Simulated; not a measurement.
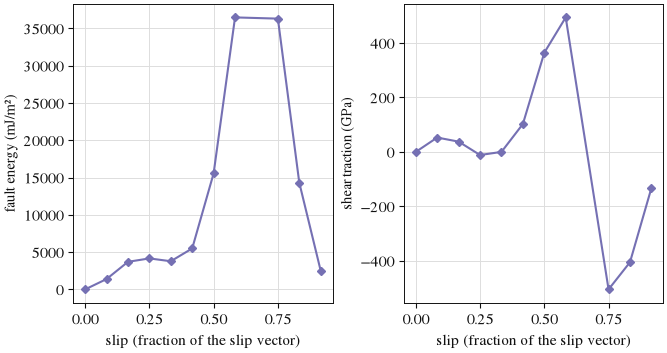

The plot gives the computed fault energy and shear traction against slip for Ta₄C₃, space group R3m (No. 160).

Cell as given: a = 3.118 Å, b = 3.118 Å, c = 10.376 Å, α = 98.64°, β = 98.64°, γ = 60.00°; 7 atoms.

Method: rigid slide of a crystal across a plane by tilting cell vector c, one fault a cell, unrelaxed, by plane-wave density functional theory with PAW datasets, free energies less that of the undisturbed cell; scalar-relativistic. Level: r2SCAN, no spin polarisation.

- wave cutoff: 500 eV
- k mesh: 14×14×4
- occupations: Gaussian
- smearing width: 0.15 eV
- k shift: (0, 0, 0) (mesh steps)
- start: relaxed
- height of the cut: 0 (fraction of cell vector c)
- slip vector: (1, 1) (multiples of cell vectors a and b)

Tabulate the plotted points.

| slip (fraction of the slip vector) | fault energy (mJ/m²) | shear traction (GPa) |
| --- | --- | --- |
| 0.0000 | 0.0 | 0 |
| 0.0833 | 1384.6 | 53 |
| 0.1667 | 3698.4 | 38 |
| 0.2500 | 4157.1 | −11 |
| 0.3333 | 3777.0 | 0 |
| 0.4167 | 5495.4 | 103 |
| 0.5000 | 15564.3 | 364 |
| 0.5833 | 36486.6 | 494 |
| 0.7500 | 36322.4 | −505 |
| 0.8333 | 14304.8 | −405 |
| 0.9167 | 2483.9 | −133 |

Caveats: atoms far too close at some points of the scan.

Timing: 11 of the runs behind this (r2SCAN single point; inputs of 7 atoms) took 27 to 33 s of wall time each (median 29 s), on 2 threads of Intel Xeon 6975P-C (Granite Rapids). Launch command: `dft run input.yaml --threads 2 --pin off --max-ram 5120MiB --backend cpu --events-out ev --progress --plain --runs-dir out`. The hosts were shared with other jobs. The program was a development build.
